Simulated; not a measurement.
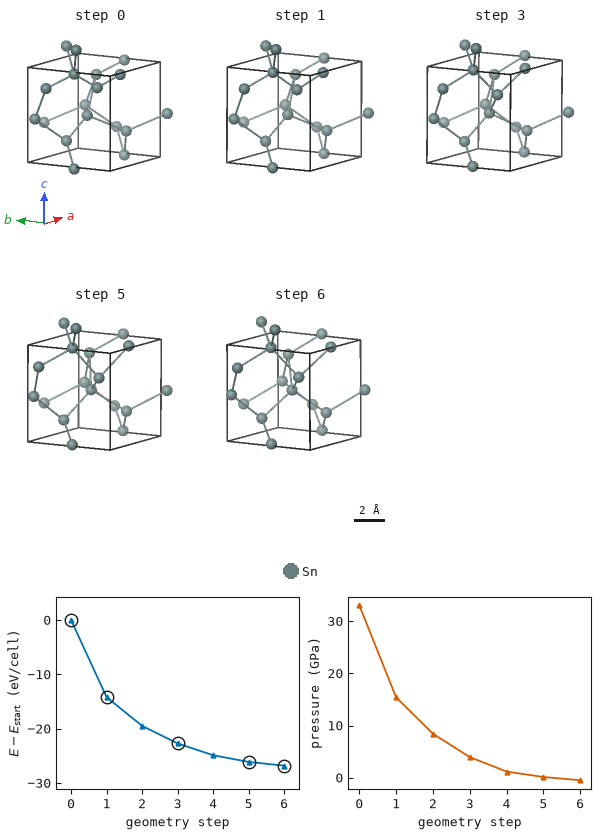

Frames of a relaxation of solid Sn (set up in P1), marked on the history of the run. The picture is a ball-and-stick view of the cell of the calculation, seen from a free direction.

Case: all atoms moved at random, sigma 0.4 Å for each component; relaxed back.

Theory: DFT r2SCAN, scalar-relativistic, plane waves, PAW. Set-up: plane-wave cutoff 500 eV; k-point mesh 6 × 6 × 6; occupations gaussian; smearing width 0.15 eV; no spin polarisation; cell and atoms relaxed; force threshold 0.01 eV/Å; at most 80 steps.

> What happens along the run?

The run was cut off at its time limit before the relaxation converged, so the last structure is only a point on the way. The largest move relative to the cell is that of a Sn atom, 0.87 Å along [3 −2 1]. Cell: a 6.566 → 6.535 Å (−0.5 %), b 6.566 → 6.561 Å (−0.1 %), c 6.566 → 6.677 Å (+1.7 %), α 90.0° → 89.6°, β 90.0° → 90.4°, γ 90.0° → 91.2°. Volume +1.1 %. Among the contacts that change: Sn–Sn 1.823 → 3.041 Å, Sn–Sn 4.140 → 3.009 Å, Sn–Sn 1.929 → 2.864 Å, Sn–Sn 3.745 → 2.868 Å. New near contacts form, among them: Sn–Sn (3.56 → 2.89 Å), Sn–Sn (3.74 → 2.87 Å), Sn–Sn (3.88 → 3.06 Å), Sn–Sn (4.14 → 3.01 Å). Among the angles between lasting bonds that change: Sn–Sn–Sn 121.1° → 91.9°, Sn–Sn–Sn 86.5° → 110.2°, Sn–Sn–Sn 144.7° → 121.3°. The space group stays P1 (No. 1). The energy falls by 26.802 eV per cell of the calculation in 6 geometry steps. The largest force component goes from 35 to 1.5 eV/Å. Pressure: 33.01 GPa at the start and −0.49 GPa at the end. The run took 17 min on 2 threads of Intel(R) Xeon(R) Platinum 8488C (Sapphire Rapids), with other jobs on the host, peak memory 2.2 GiB. From step 0 to 1: a Sn atom moves most (0.20 Å), volume +2.1 %, energy −14.201 eV per cell of the calculation. From step 1 to 3: a Sn atom moves most (0.39 Å), volume +0.2 %, energy −8.511 eV per cell of the calculation. From step 3 to 5: a Sn atom moves most (0.34 Å), volume −2.3 %, energy −3.400 eV per cell of the calculation. From step 5 to 6: a Sn atom moves most (0.20 Å), volume +1.2 %, energy −0.690 eV per cell of the calculation.

| step | E − E(0), meV/atom | largest force component, eV/Å | pressure, GPa | volume, Å³/atom |
| --- | --- | --- | --- | --- |
| 0 | 0.00 | 34.5725 | 33.01 | 35.388 |
| 1 | -1775.09 | 15.4019 | 15.38 | 36.117 |
| 2 | -2434.96 | 9.1535 | 8.42 | 36.207 |
| 3 | -2838.93 | 4.6843 | 3.94 | 36.177 |
| 4 | -3110.31 | 2.6407 | 1.17 | 35.795 |
| 5 | -3263.92 | 1.8335 | 0.12 | 35.335 |
| 6 | -3350.22 | 1.4628 | -0.49 | 35.775 |
